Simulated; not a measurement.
# Zr2Se: a trial structure relaxed

Where does Zr2Se go from the start given, structure listed in a database for this formula (Pnnm, No. 58)?

Computed with an electronic-structure code (DFT PBE, scalar-relativistic, plane waves, PAW, unless a step's input says otherwise).

### Step 1. Starting point

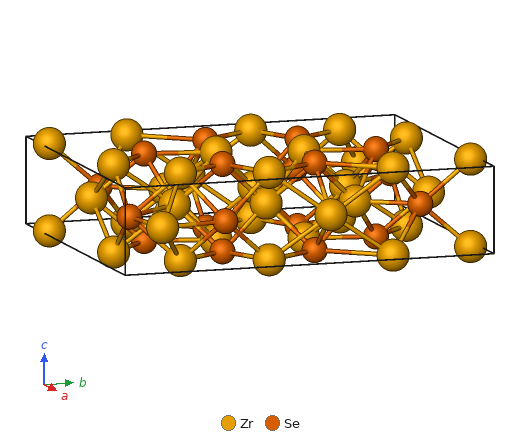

Start, viewed slightly off an axis; zirconium amber, selenium orange. Atoms on the faces are drawn again on the opposite ones.

As a file:

```
Zr Se
1.0
    12.70888    0.00000    0.00000
     0.00000   15.87226    0.00000
     0.00000    0.00000    3.61960
Zr Se
24 12
Direct
  0.85091 0.97670 0.00000
  0.14909 0.02330 0.00000
  0.35091 0.52330 0.50000
  0.64909 0.47670 0.50000
  0.92272 0.74730 0.00000
  0.07728 0.25270 0.00000
  0.42272 0.75270 0.50000
  0.57728 0.24730 0.50000
  0.41614 0.91932 0.00000
  0.58386 0.08068 0.00000
  0.91614 0.58068 0.50000
  0.08386 0.41932 0.50000
  0.53260 0.61057 0.00000
  0.46740 0.38943 0.00000
  0.03260 0.88943 0.50000
  0.96740 0.11057 0.50000
  0.20085 0.79622 0.00000
  0.79915 0.20378 0.00000
  0.70085 0.70378 0.50000
  0.29915 0.29622 0.50000
  0.12262 0.57632 0.00000
  0.87738 0.42368 0.00000
  0.62262 0.92368 0.50000
  0.37738 0.07632 0.50000
  0.57896 0.79290 0.00000
  0.42104 0.20710 0.00000
  0.07896 0.70710 0.50000
  0.92104 0.29290 0.50000
  0.75364 0.57993 0.00000
  0.24636 0.42007 0.00000
  0.25364 0.92007 0.50000
  0.74636 0.07993 0.50000
  0.31729 0.65082 0.00000
  0.68271 0.34918 0.00000
  0.81729 0.84918 0.50000
  0.18271 0.15082 0.50000
```

### Step 2. A first look at the start

File input.yaml:

```yaml
crystal:
  lattice:
    - [12.70888338, 0.0, 0.0]
    - [0.0, 15.87225557, 0.0]
    - [0.0, 0.0, 3.61959819]
  atoms:
    - { symbol: Zr, position: [0.85091483, 0.97669504, 0.0] }
    - { symbol: Zr, position: [0.14908517, 0.02330496, 0.0] }
    - { symbol: Zr, position: [0.35091483, 0.52330496, 0.5] }
    - { symbol: Zr, position: [0.64908517, 0.47669504, 0.5] }
    - { symbol: Zr, position: [0.92272185, 0.74729757, 0.0] }
    - { symbol: Zr, position: [0.07727815, 0.25270243, 0.0] }
    - { symbol: Zr, position: [0.42272185, 0.75270243, 0.5] }
    - { symbol: Zr, position: [0.57727815, 0.24729757, 0.5] }
    - { symbol: Zr, position: [0.41613821, 0.91931806, 0.0] }
    - { symbol: Zr, position: [0.58386179, 0.08068194, 0.0] }
    - { symbol: Zr, position: [0.91613821, 0.58068194, 0.5] }
    - { symbol: Zr, position: [0.08386179, 0.41931806, 0.5] }
    - { symbol: Zr, position: [0.53259727, 0.61056615, 0.0] }
    - { symbol: Zr, position: [0.46740273, 0.38943385, 0.0] }
    - { symbol: Zr, position: [0.03259727, 0.88943385, 0.5] }
    - { symbol: Zr, position: [0.96740273, 0.11056615, 0.5] }
    - { symbol: Zr, position: [0.20085318, 0.7962244, 0.0] }
    - { symbol: Zr, position: [0.79914682, 0.2037756, 0.0] }
    - { symbol: Zr, position: [0.70085318, 0.7037756, 0.5] }
    - { symbol: Zr, position: [0.29914682, 0.2962244, 0.5] }
    - { symbol: Zr, position: [0.12262396, 0.57632372, 0.0] }
    - { symbol: Zr, position: [0.87737604, 0.42367628, 0.0] }
    - { symbol: Zr, position: [0.62262396, 0.92367628, 0.5] }
    - { symbol: Zr, position: [0.37737604, 0.07632372, 0.5] }
    - { symbol: Se, position: [0.57896415, 0.79289932, 0.0] }
    - { symbol: Se, position: [0.42103585, 0.20710068, 0.0] }
    - { symbol: Se, position: [0.07896415, 0.70710068, 0.5] }
    - { symbol: Se, position: [0.92103585, 0.29289932, 0.5] }
    - { symbol: Se, position: [0.75364287, 0.57992789, 0.0] }
    - { symbol: Se, position: [0.24635713, 0.42007211, 0.0] }
    - { symbol: Se, position: [0.25364287, 0.92007211, 0.5] }
    - { symbol: Se, position: [0.74635713, 0.07992789, 0.5] }
    - { symbol: Se, position: [0.31728789, 0.65082405, 0.0] }
    - { symbol: Se, position: [0.68271211, 0.34917595, 0.0] }
    - { symbol: Se, position: [0.81728789, 0.84917595, 0.5] }
    - { symbol: Se, position: [0.18271211, 0.15082405, 0.5] }
basis:
  ecutwfc: 420
kpoints:
  mp_grid: { grid: [2, 1, 6] }
hamiltonian:
  xc: pbe
scf:
  occupations: { method: gaussian, width: 0.1 }
  lower_state_search: "off"
output:
  forces: true
  stress: true
  eigenvalues: true
```

Started as:

```bash
> dft run input.yaml --threads 8 --pin off --max-ram 20480MiB --backend cpu --events-out ev --progress --plain --runs-dir out
```

Standard output, shortened:

```text
[...]
SCF converged after 9 iterations
Free energy (F): -166075.077716 eV
[...]
E sigma→0 (E₀):  -166075.015383 eV
Entropy (-TS):   -0.124666 eV (-3.463 meV/atom)
Fermi energy:    15.142805 eV
[...]
--- Forces (eV/Å), atoms counted from 1 ---
  atom   1  Zr     0.03218836     0.04460094     0.00000000
  atom   2  Zr    -0.03218836    -0.04460094     0.00000000
  atom   3  Zr     0.03218836    -0.04460094     0.00000000
  atom   4  Zr    -0.03218836     0.04460094     0.00000000
  atom   5  Zr    -0.00331167    -0.00269604     0.00000000
  atom   6  Zr     0.00331167     0.00269604     0.00000000
  atom   7  Zr    -0.00331167     0.00269604     0.00000000
  atom   8  Zr     0.00331167    -0.00269604     0.00000000
[...]
--- Stress (GPa, compression-positive) ---
        0.205401      -0.000000      -0.000000
       -0.000000       0.362466      -0.000000
       -0.000000      -0.000000       0.327091
  P = ⅓ Tr σ = 0.2983 GPa (2.983 kbar)
--- Band table (eV; the first three rows and the last of 8) ---
[...]
```

Wall time 26 s (8 threads of Arm Neoverse V1, shared host); peak memory 7.2 GiB.

The probe gives pressure 0.3 GPa, largest force 0.11 eV/Å, gap on this mesh none (metal). The gap decides the next run's mesh: 4×4×10 points.

[end of part 1 of 3]
